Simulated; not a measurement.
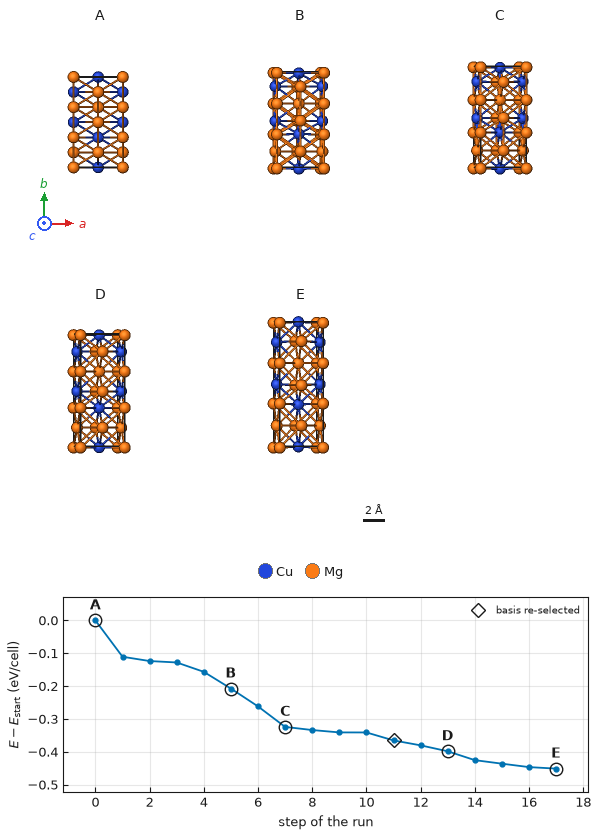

Frames of a relaxation of a crystal of Mg₂Cu (set up in C2/m), marked on the history of the run. The picture is a ball-and-stick view of the conventional cell (2 times the calculation's cell), seen along the c axis. Lengths and directions refer to the drawn axes.

Case: 4 of 6 Cu sites taken by Mg, cell and atoms relaxed.

Computed with an electronic-structure code, DFT PBEsol, scalar-relativistic, plane waves, PAW.

Input file:
```yaml
crystal:
  lattice:
    - [4.1833598229, 2.0916799114, -2.0916799114]
    - [2.0916799114, 4.1833598229, 2.0916799114]
    - [4.1833598229, -2.0916799114, 2.0916799114]
  atoms:
    - { symbol: Cu, position: [0.5, 0.0, 0.5] }
    - { symbol: Cu, position: [0.8333333333, 0.3333333333, 0.5] }
    - { symbol: Mg, position: [0.0, 0.0, 0.0] }
    - { symbol: Mg, position: [0.3333333333, 0.3333333333, 0.0] }
    - { symbol: Mg, position: [0.6666666667, 0.6666666667, 0.0] }
    - { symbol: Mg, position: [0.1666666667, 0.6666666667, 0.5] }
basis:
  ecutwfc: 420
kpoints:
  mp_grid: { grid: [10, 10, 8] }
hamiltonian:
  xc: pbesol
scf:
  occupations: { method: gaussian, width: 0.1 }
output:
  forces: true
  stress: true
  eigenvalues: true
  write_density: true
  write_potential: true
  elf: true
  volumetric_format: npy
relax:
  adjacent_minimum: "off"
  f_tol: 0.015
  max_steps: 60
  cell: { stress_tol: 0.15 }
```

Command:
```bash
dft run input.yaml --threads 1 --pin off --max-ram 2560MiB --backend cpu --events-out ev --progress --plain --runs-dir out
```

Q: Describe the path.

A: The run was cut off at its time limit before the relaxation converged, so the last structure is only a point on the way. Over 16 accepted moves (17 points after the start) the energy falls by 0.451 eV per cell of the calculation. The largest force component goes from 0.33 to 0.004 eV/Å. The pressure goes from −2.83 to −0.07 GPa. The SCF was repeated once at an unchanged geometry on a basis and grid sized afresh for the cell, which shifted the energy by 24.3 meV per cell of the calculation at most. The largest moves relative to the cell, 0.12 Å, are those of Mg3 and Mg4. Mg3 goes along −b. Largest moves by element: Mg 0.12 Å, Cu 0.03 Å. The drawn cell changes as follows: a 5.124 → 4.299 Å (−16.1 %), b 8.874 → 12.247 Å (+38.0 %), c 5.124 → 3.858 Å (−24.7 %), β 109.5° → 90.1°; the volume changes by −7.5 %. Among the contacts that change: Mg3–Mg4 2.958 → 4.325 Å, Mg5–Mg6 4.183 → 2.890 Å, Cu1–Mg3 4.183 → 2.891 Å, Cu1–Cu2 2.958 → 4.140 Å. The space group stays C2/m (No. 12). Cost: 14 min on 1 thread of Intel(R) Xeon(R) 6975P-C (Granite Rapids) (shared host), peak memory 1 GiB. Energy changes below include the shifts from bases selected anew. From step 0 to 5: Cu atoms move most (0.14 Å), volume −6.0 %, energy −0.207 eV per cell of the calculation. From step 5 to 7: volume −1.6 %, energy −0.117 eV per cell of the calculation. From step 7 to 13: Cu atoms move most (0.05 Å), volume +1.3 %, energy −74.2 meV per cell of the calculation. From step 13 to 17: Cu atoms move most (0.09 Å), volume −1.3 %, energy −52.7 meV per cell of the calculation.

```tsv
step	E − E(0), meV/atom	largest force component, eV/Å	pressure, GPa	volume, Å³/atom	note
0	0.00	0.3274	-2.83	18.303	
1	-18.41	0.1535	0.60	17.113	
2	-20.58	0.0159	0.08	17.259	
3	-21.31	0.0248	-0.10	17.309	
4	-26.06	0.0266	-0.21	17.323	
5	-34.55	0.0371	0.15	17.204	
6	-43.60	0.0736	0.58	17.044	
7	-53.99	0.0184	0.46	16.932	
8	-55.58	0.0630	-0.67	17.172	
9	-56.78	0.0034	0.12	16.934	
10	-56.80	0.0031	-0.04	16.969	
11	-60.84	0.0045	0.45	16.969	same geometry, new basis
12	-63.34	0.0200	0.29	17.010	
13	-66.35	0.0113	-0.14	17.149	
14	-70.85	0.0220	0.41	16.976	
15	-72.64	0.0466	-0.46	17.165	
16	-74.37	0.0058	-0.46	17.048	
17	-75.14	0.0040	-0.07	16.926
```
